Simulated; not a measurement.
Start from this file.

```yaml
crystal:
  lattice:
    - [3.27193, 0.00000, 0.00000]
    - [0.00000, 5.39978, 0.00000]
    - [0.00000, 0.00000, 12.61972]
  atoms:
    - { symbol: W, position: [0.00000, 0.33411, 0.25000] }
    - { symbol: W, position: [0.00000, 0.66589, 0.75000] }
    - { symbol: S, position: [0.00000, 0.32947, 0.62721] }
    - { symbol: S, position: [0.00000, 0.67053, 0.12721] }
    - { symbol: S, position: [0.00000, 0.32947, 0.87279] }
    - { symbol: S, position: [0.00000, 0.67053, 0.37279] }
    - { symbol: W, position: [0.50000, 0.83411, 0.25000] }
    - { symbol: W, position: [0.50000, 0.16589, 0.75000] }
    - { symbol: S, position: [0.50000, 0.82947, 0.62721] }
    - { symbol: S, position: [0.50000, 0.17053, 0.12721] }
    - { symbol: S, position: [0.50000, 0.82947, 0.87279] }
    - { symbol: S, position: [0.50000, 0.17053, 0.37279] }
```

Summarise the structure in words.

Answer. The solid is WS2. The structure has Cmcm (No. 63) symmetry and a base-centred orthorhombic lattice. The cell has 12 atoms, namely 4 W, 8 S. Each W has six S in a trigonal prismatic arrangement at 2.39 to 2.42 Å. S bonds to three W in a trigonal pyramidal arrangement at 2.39 to 2.42 Å. Some metal-metal contacts may not be counted. The contacts within bonding distance build WS2 layers parallel to (001).

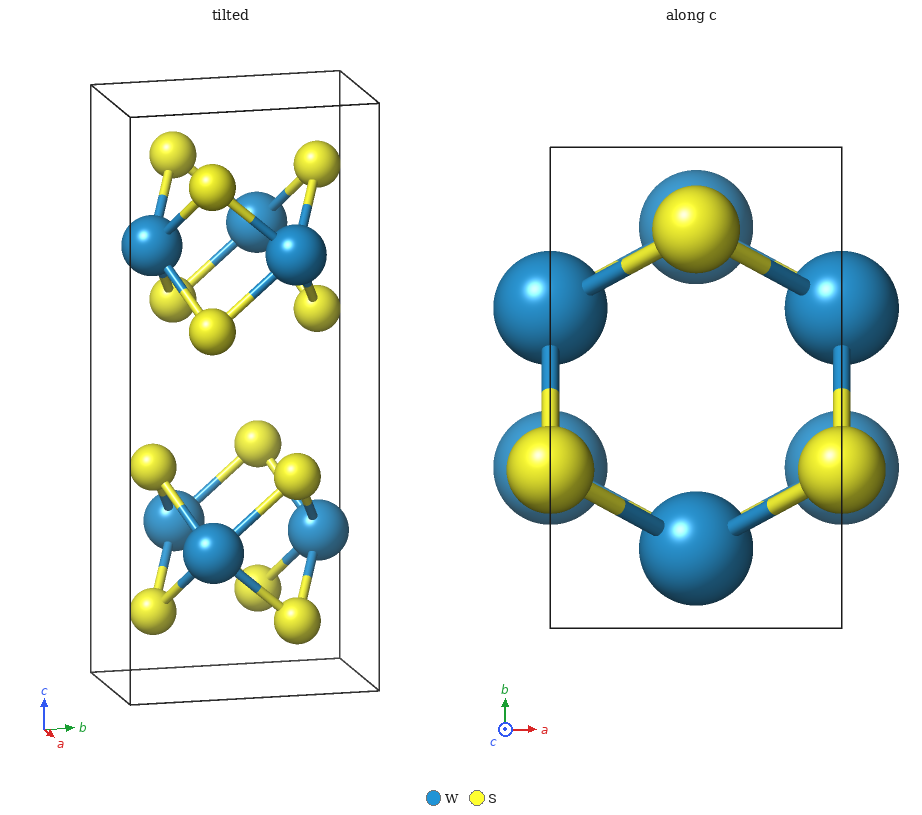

A ball-and-stick rendering, viewed slightly off an axis and along the c axis. Thin lines show the conventional unit cell, with boundary atoms drawn in all their periodic places. Colours: tungsten blue, sulfur yellow.

Origin of the cell: a structure listed in the Materials Project. It was relaxed with the program, DFT PBEsol, scalar-relativistic, plane waves, PAW under a constraint or pressure on the cell, so some stress remains.

Run time: the PBEsol cell relaxation behind this (6 atoms in its input) took 4.7 min of wall time on one thread of Intel Xeon at 2.5 GHz (Skylake/Cascade Lake), with a peak memory of 0.68 GiB. Launch command: `dft run input.yaml --threads 1 --pin off --max-ram 2560MiB --backend cpu --events-out ev --progress --plain --runs-dir out`. The host was shared, and the program was a development build.
